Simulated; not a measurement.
## Energy of SiO2 along a shift of atoms along one path

System: SiO2 (6 atoms in the cell).
Method: DFT r2SCAN, scalar-relativistic, plane waves, PAW, no spin polarisation.

The 6 runs differ only in the geometry, by a shift of atoms along one path in a fixed cell. The shift s is measured from run 4: O6 moves along the Cartesian direction (−0.71, −0.71, 0.00), and O3, O4 and O5 with it in fixed proportion. The structure derives from a Materials Project entry.

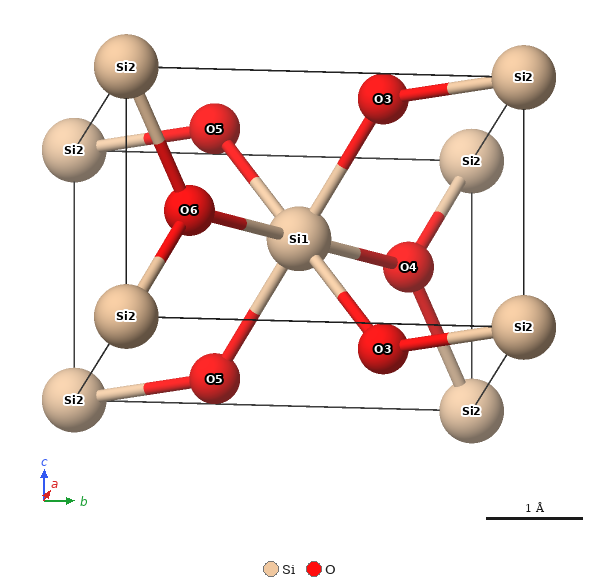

Figure 1. The structure of run 4 (ball-and-stick view of the cell of the calculation, seen at an oblique angle; atoms are numbered from 1 in the order of the input). An atom can appear more than once, as a periodic image.

## Input of run 4
```yaml
crystal:
  lattice:
    - [4.1854060762, 0.0, 0.0]
    - [0.0, 4.1854060762, 0.0]
    - [0.0, 0.0, 2.6687449733]
  atoms:
    - { symbol: Si, position: [0.5, 0.5, 0.5] }
    - { symbol: Si, position: [0.0, 0.0, 0.0] }
    - { symbol: O, position: [0.7023324914, 0.6854379114, 0.0] }
    - { symbol: O, position: [0.2023324914, 0.8145620886, 0.5] }
    - { symbol: O, position: [0.2976675086, 0.3145620886, 0.0] }
    - { symbol: O, position: [0.7976675086, 0.1854379114, 0.5] }
basis:
  ecutwfc: 500
kpoints:
  mp_grid: { grid: [6, 6, 8] }
hamiltonian:
  xc: r2scan
scf:
  occupations: { method: gaussian, width: 0.05 }
output:
  forces: true
  stress: true
  eigenvalues: true
```

Command:
```bash
dft run input.yaml --threads 2 --pin off --max-ram 5120MiB --backend cpu --events-out ev --progress --plain --runs-dir out
```

Run 5 differs from it as follows:
```diff
-    - { symbol: O, position: [0.7023324914, 0.6854379114, 0.0] }
-    - { symbol: O, position: [0.2023324914, 0.8145620886, 0.5] }
-    - { symbol: O, position: [0.2976675086, 0.3145620886, 0.0] }
-    - { symbol: O, position: [0.7976675086, 0.1854379114, 0.5] }
+    - { symbol: O, position: [0.7150034265, 0.6727669763, 0.0] }
+    - { symbol: O, position: [0.2150034265, 0.8272330237, 0.5] }
+    - { symbol: O, position: [0.2849965735, 0.3272330237, 0.0] }
+    - { symbol: O, position: [0.7849965735, 0.1727669763, 0.5] }
```

## Results, with one run withheld

```csv
run,shift s of O6 (Å),"free energy per atom, from the lowest run given (meV)",pressure (GPa),gap on the mesh (eV),force along the path (eV/Å)
1,−0.2500,48.86,−3.40,6.64,3.403
2,−0.1500,10.37,−0.94,6.55,1.377
3,−0.0250,0.00,−0.07,6.51,−0.319
4,0.0000,2.01,−0.25,6.52,−0.648
5,0.0750,?,?,?,?
6,0.1000,25.42,−2.02,6.59,−2.269
```

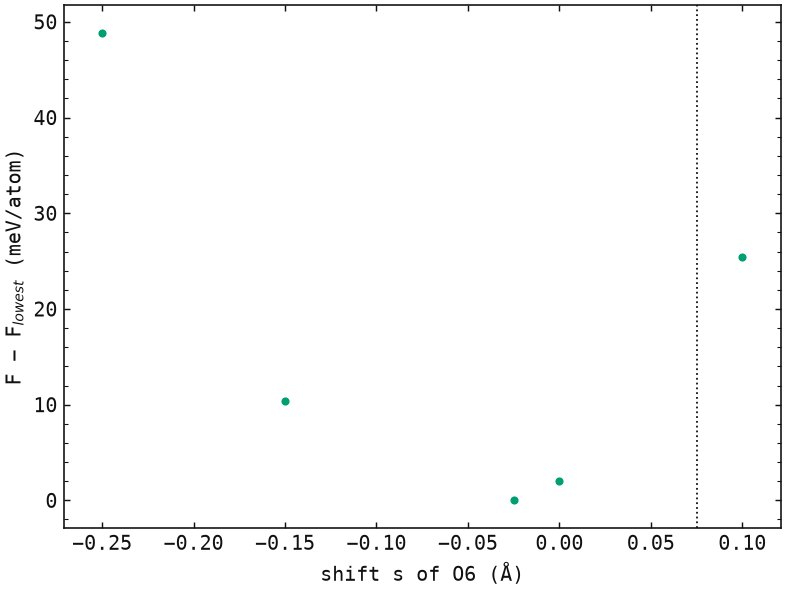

Figure 2. Free energy per atom of the runs given; the dotted line marks run 5.

What should run 5 give?

A cubic polynomial in the coordinate, fitted to the 5 runs given, misses them by at most 0.21 meV per atom. With x = s + 0.0650, it reads F = −1.0258 − 27.431 x + 1218.1 x² − 491.47 x³ (meV per atom). At run 5 it gives 17.66 meV per atom, and the run itself gives 16.97. The slope of the fit gives a force −dF/ds of −1.708 eV/Å along the path (summed over the atoms that move), and the printed forces give −1.798 eV/Å. The fit has its minimum at s = −0.0537 Å. The fit misses that run by 0.69 meV per atom. The gap on the mesh lies between 6.51 eV (run 3) and 6.64 eV (run 1); run 5 has 6.57 eV. These are gaps of this functional on this mesh, which can miss the band edges; they aren't the measured gap.

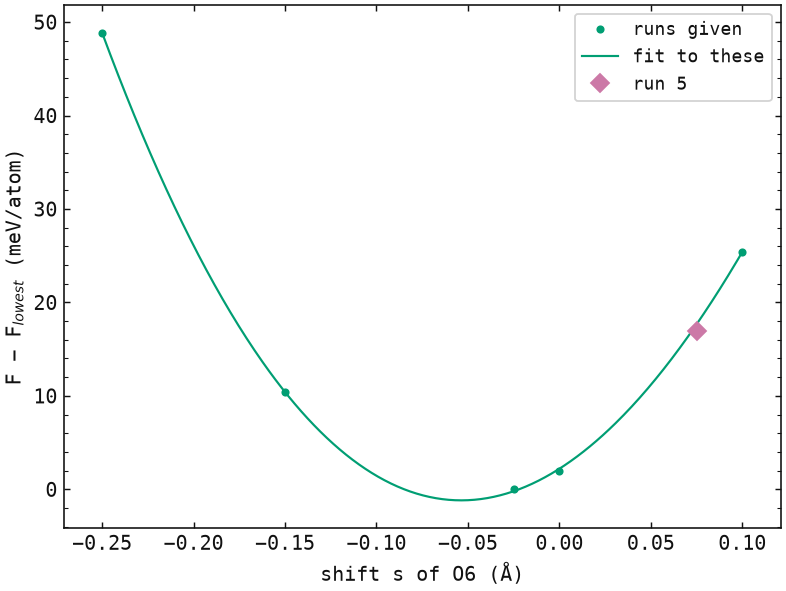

Figure 3. The fit and the withheld run.

## Output, shortened to warnings, some set-up lines, iterations and results (run 5)
```
Basis set: ecut = 500 eV, 1177 PW (Γ), exchange–correlation on 128×128×80 points (64 copies of the dense FFT grid, shifted against one another)
Symmetry: 8 space group operations
k-points: 80 of 288
Initial density: superposition of atomic densities (neutral atoms: chi_scale 0, normalization atom), corrected by the library's trained network
[...]
SCF iter   1: F=—  HF=-3558.936508 eV  |F-HF|=—  |Δ(HF+E_count)|=         —  Δρ=1.17e-2  dr2=5.85e-2  dr2_τ=5.14e-1  ethr=1.77e-3  ⟨swp⟩=6.1  Hψ=9726  notcnv=0  defer=2
SCF iter   2: F=—  HF=-3559.230415 eV  |F-HF|=—  |Δ(HF+E_count)|=   2.94e-1  Δρ=6.40e-3  dr2=7.28e-3  dr2_τ=1.52e-3  ethr=1.83e-4  ⟨swp⟩=3.0  Hψ=4281  notcnv=0  defer=147
SCF iter   3: F=—  HF=-3559.231212 eV  |F-HF|=—  |Δ(HF+E_count)|=   7.97e-4  Δρ=1.89e-3  dr2=6.47e-4  dr2_τ=1.09e-4  ethr=2.27e-5  ⟨swp⟩=3.0  Hψ=2844  notcnv=0  defer=67
SCF iter   4: F=—  HF=-3559.231260 eV  |F-HF|=—  |Δ(HF+E_count)|=   4.81e-5  Δρ=2.24e-4  dr2=1.30e-5  dr2_τ=1.55e-6  ethr=2.02e-6  ⟨swp⟩=2.7  Hψ=2925  notcnv=0  defer=67
SCF iter   5: F=—  HF=-3559.231258 eV  |F-HF|=—  |Δ(HF+E_count)|=   1.48e-6  Δρ=8.56e-5  dr2=2.83e-6  dr2_τ=1.53e-7  ethr=4.07e-8  ⟨swp⟩=2.0  Hψ=2759  notcnv=0  defer=67
SCF iter   6: F=—  HF=-3559.231258 eV  |F-HF|=—  |Δ(HF+E_count)|=   2.07e-8  Δρ=2.43e-5  dr2=2.17e-7  dr2_τ=5.81e-9  ethr=8.86e-9  ⟨swp⟩=2.9  Hψ=3136  notcnv=0  defer=67
SCF iter   7: F=-3559.231258 eV  HF=-3559.231258 eV  |F-HF|=1.21e-10  |Δ(HF+E_count)|=   1.10e-9  Δρ=1.44e-6  dr2=5.88e-10  dr2_τ=7.55e-11  ethr=3.13e-10  ⟨swp⟩=9.6  Hψ=8129  …
SCF 1 converged in 7 iterations: F = -3559.231258 eV  dr2 = 5.88e-10
SCF converged after 7 iterations
Free energy (F): -3559.231258 eV
Harris-Foulkes:  -3559.231258 eV  (|F-HF|=1.21e-10)
Internal energy: -3559.231258 eV  (E = F + TS)
E sigma→0 (E₀):  -3559.231258 eV
Fermi energy:    13.258972 eV
--- Per-component energies (eV) ---
  E_band       = 43.829679
  E_kinetic    = 819.335680
  E_local      = -1217.894852  (includes V_loc(G=0)·N_el)
  E_nonlocal   = 231.536711
  E_hartree    = 435.319704
  E_xc         = -403.855158
  E_vxc        = -533.454373  (∫ρ·V_xc dr)
  E_paw        = -1682.884676  (= ΣΔE_a)
  E_vpaw       = -158.228108  (= ΣTr[D̂ρ^β])
  E_aug_tail   = 0.004259  (compensation charges beyond the density's cutoff)
  E_vtau       = 31.891668  (kinetic-family band-sum trace: ∫τ·v_τ [+ j·A + Jᵃ·Aᵃ] dr)
  E_ewald      = -1740.512297
  E_core_change = -0.280630  (= ΣΔE_core)
  E_smearing   = -0.000000  (= −TS)
  E_closure    = -0.000000  (closes the sum)
  Σ components = -3559.231258   (vs F -3559.231258, Δ=0.00e0)
--- Forces (eV/Å), atoms counted from 1 ---
  atom   1  Si     0.00000000     0.00000000     0.00000000
  atom   2  Si     0.00000000     0.00000000     0.00000000
  atom   3  O     -0.38269918     0.25293644     0.00000000
  atom   4  O     -0.38269918    -0.25293644     0.00000000
  atom   5  O      0.38269918    -0.25293644     0.00000000
  atom   6  O      0.38269918     0.25293644     0.00000000
  max |Σ_I F_I| component: 0.00e0 eV/Å
--- Stress (GPa, compression-positive) ---
       -7.590955       0.000000       0.000000
        0.000000       4.724744       0.000000
        0.000000       0.000000      -1.430936
  P = ⅓ Tr σ = -1.4324 GPa (-14.324 kbar)
```

Timing: 6 timed runs behind this (r2SCAN single point; inputs of 6 atoms) took 5.5 to 6.5 s of wall time each (median 5.7 s), on 2 threads of Intel Xeon Platinum 8259CL (Skylake/Cascade Lake). The hosts were shared, and the program was a development build.
